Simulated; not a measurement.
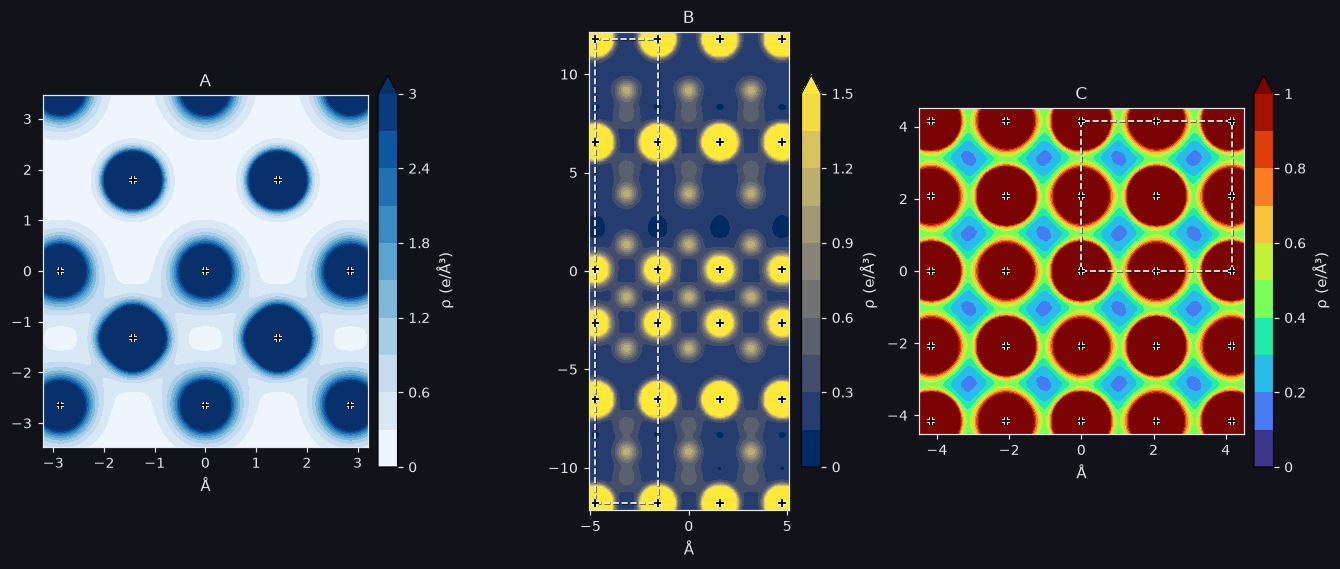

The valence charge density (pseudo) of 3 systems, each on a plane through atoms (crosses mark nuclei in the plane).

The calculation used DFT PBEsol, scalar-relativistic, plane waves, PAW.

System 1: FeO, the (100) plane of the conventional cell. Space group Fm-3m; changed on purpose from its base cell (volume × 0.94); computed pressure about 14 GPa in this cell; spin-polarised.

```
Fe O
1.0
     4.15922    0.00000    0.00000
     0.00000    4.15922    0.00000
     0.00000    0.00000    4.15922
Fe O
4 4
Direct
  0.00000 0.00000 0.00000
  0.50000 0.50000 0.00000
  0.50000 0.00000 0.50000
  0.00000 0.50000 0.50000
  0.50000 0.00000 0.00000
  0.00000 0.50000 0.00000
  0.00000 0.00000 0.50000
  0.50000 0.50000 0.50000
```

System 2: NaNiO₂, the (101̄) plane of the conventional cell. Space group C2/m; not relaxed (largest force 1.2 eV/Å); computed pressure about −7 GPa in this cell; spin-polarised.

```
CELL_PARAMETERS angstrom
5.33000 0.00000 0.00000
0.00000 2.86000 0.00000
-1.95766 0.00000 5.23600
ATOMIC_POSITIONS crystal
Na 0.00000 0.50000 0.50000
Na 0.50000 0.00000 0.50000
Ni 0.00000 0.00000 0.00000
Ni 0.50000 0.50000 0.00000
O 0.27800 0.00000 0.79500
O 0.77800 0.50000 0.79500
O 0.22200 0.50000 0.20500
O 0.72200 0.00000 0.20500
```

System 3: Hf₃N₂, the (100) plane of the conventional cell. Space group R3m; a structure from a database of computed crystals, not necessarily the ambient phase.

```cif
data_structure
_symmetry_space_group_name_H-M 'P 1'
_symmetry_Int_Tables_number 1
_cell_length_a 3.1633
_cell_length_b 3.1633
_cell_length_c 23.5970
_cell_angle_alpha 90.000
_cell_angle_beta 90.000
_cell_angle_gamma 120.000
_cell_volume 204.48
loop_
_atom_site_label
_atom_site_type_symbol
_atom_site_fract_x
_atom_site_fract_y
_atom_site_fract_z
_atom_site_occupancy
Hf1 Hf 0.66667 0.33333 0.33257 1
Hf2 Hf 0.33333 0.66667 0.66590 1
Hf3 Hf 0.00000 0.00000 0.99923 1
Hf4 Hf 0.66667 0.33333 0.11034 1
Hf5 Hf 0.33333 0.66667 0.44367 1
Hf6 Hf 0.00000 0.00000 0.77701 1
Hf7 Hf 0.00000 0.00000 0.22261 1
Hf8 Hf 0.66667 0.33333 0.55594 1
Hf9 Hf 0.33333 0.66667 0.88928 1
N1 N 0.33333 0.66667 0.05414 1
N2 N 0.00000 0.00000 0.38747 1
N3 N 0.66667 0.33333 0.72080 1
N4 N 0.33333 0.66667 0.16925 1
N5 N 0.00000 0.00000 0.50258 1
N6 N 0.66667 0.33333 0.83592 1
```

Question: Match each panel to its system.

Answer: Panel A is system 2, NaNiO₂: the plane holds Na, Ni and O. Ni–O (1.95 Å): the density is about 0.66 e/Å³ at the midpoint. Panel B is system 3, Hf₃N₂: the plane holds Hf and N. Hf–Hf (3.16 Å): ρ at the midpoint is about 0.19 e/Å³. Panel C is system 1, FeO: the plane holds Fe and O. Fe–O (2.08 Å): ρ at the midpoint is about 0.48 e/Å³.

Wall times: PBEsol single point (2 runs, 2 to 4 atoms), 12 s to 4 min each; PBEsol cell relaxation (5 atoms), 14 min. They ran on one thread of various Arm Neoverse and Intel Xeon processors. Launch command: `dft run input.yaml --threads 1 --pin off --max-ram 2560MiB --backend cpu --events-out ev --progress --plain --runs-dir out`. The times give a sense of scale, and aren't a controlled comparison. The hosts were shared, so the times are rough. The program was a development build.
